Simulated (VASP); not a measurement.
## Run report: LaCuSb$_{2}$, geometry relaxation (part 4 of 4)

The same run, continued: LaCuSb$_{2}$ (P4/nmm, 8 atoms in the cell); Kohn-Sham DFT of a periodic cell, LDA, VASP PAW LDA potentials, recommended, no spin polarisation (VASP 6.6.1); cutoff 600 eV, 8×8×4 k-mesh, methfessel-paxton of 0.1 eV. The structure derives from a Materials Project entry.

Geometry of the input (Å; fractional positions):
```
4.3965  0.0000  0.0000
0.0000  4.3965  0.0000
0.0000  0.0000  10.3795
La 0.0000  0.5000  0.7507
La 0.5000  0.0000  0.2493
Cu 0.5000  0.5000  0.5000
Cu 0.0000  0.0000  0.5000
Sb 0.5000  0.5000  0.0000
Sb 0.0000  0.0000  0.0000
Sb 0.0000  0.5000  0.3566
Sb 0.5000  0.0000  0.6434
```

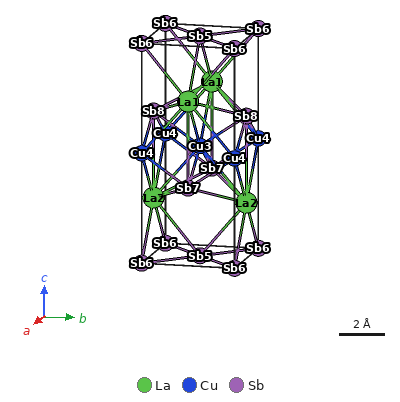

Figure 1. The geometry at step 10 of the log (ball-and-stick view of the cell of the calculation, seen slightly off an axis; atoms are numbered from 1 in the order of the input).

**Trajectory as extended XYZ, continued**
```
8
Lattice="4.3070 0.0000 -0.0000 0.0000 4.3070 0.0000 -0.0000 0.0000 10.1154" Properties=species:S:1:pos:R:3:forces:R:3 step=9 energy=-45.93368
La    4.3070    2.1535    7.5587    0.0000   0.0000  -0.0209
La    2.1535    0.0000    2.5566    0.0000   0.0000   0.0209
Cu    2.1535    2.1535    5.0577    0.0000   0.0000   0.0000
Cu    0.0000    0.0000    5.0577    0.0000   0.0000   0.0000
Sb    2.1535    2.1535    0.0000    0.0000   0.0000   0.0000
Sb    0.0000    0.0000    0.0000    0.0000   0.0000   0.0000
Sb    0.0000    2.1535    3.5735    0.0000   0.0000  -0.0040
Sb    2.1535    0.0000    6.5419    0.0000   0.0000   0.0040
8
Lattice="4.3084 0.0000 -0.0000 0.0000 4.3084 0.0000 -0.0000 0.0000 10.1109" Properties=species:S:1:pos:R:3:forces:R:3 step=10 energy=-45.93374
La    0.0000    2.1542    7.5541    0.0000   0.0000  -0.0161
La    2.1542    4.3084    2.5569    0.0000   0.0000   0.0161
Cu    2.1542    2.1542    5.0555    0.0000   0.0000   0.0000
Cu    0.0000    0.0000    5.0555    0.0000   0.0000   0.0000
Sb    2.1542    2.1542    0.0000    0.0000   0.0000   0.0000
Sb    0.0000    0.0000    0.0000    0.0000   0.0000   0.0000
Sb    4.3084    2.1542    3.5715    0.0000   0.0000  -0.0004
Sb    2.1542    0.0000    6.5394    0.0000   0.0000   0.0004
8
Lattice="4.3098 0.0000 -0.0000 0.0000 4.3098 0.0000 -0.0000 0.0000 10.1065" Properties=species:S:1:pos:R:3:forces:R:3 step=11 energy=-45.93375
La    0.0000    2.1549    7.5494    0.0000   0.0000  -0.0098
La    2.1549    0.0000    2.5571    0.0000   0.0000   0.0098
Cu    2.1549    2.1549    5.0532    0.0000   0.0000   0.0000
Cu    0.0000    0.0000    5.0532    0.0000   0.0000   0.0000
Sb    2.1549    2.1549    0.0000    0.0000   0.0000   0.0000
Sb    0.0000    0.0000    0.0000    0.0000   0.0000   0.0000
Sb    0.0000    2.1549    3.5695    0.0000   0.0000   0.0033
Sb    2.1549    0.0000    6.5370    0.0000   0.0000  -0.0033
```

**Results in brief**

| quantity | value |
| --- | --- |
| outcome | converged |
| space group (tolerance 0.01 Å) | P4/nmm (129) |
| electrons treated | 64 |
| free energy | −45.9337 eV |
| Fermi energy | 8.809 eV |
| gap on the k-point mesh | none (metallic) |
| pressure | −0.02 GPa |
| final volume | 187.72 Å³ |
| largest force (length of the vector) at the end | 0.010 eV/Å |
| final cell | a = 4.310 Å, b = 4.310 Å, c = 10.106 Å, α = 90.00°, β = 90.00°, γ = 90.00° |
| hardware | 2 threads of Intel Xeon (Sapphire Rapids), 256 GiB of memory available, shared host |
| wall time | 33 min (CPU time 64 min) |
| peak memory | 0.61 GiB |

**Notes**

The volume changed by more than 5 % on the plane waves of the start, so the result carries a basis error; a second relaxation from the end is advised.
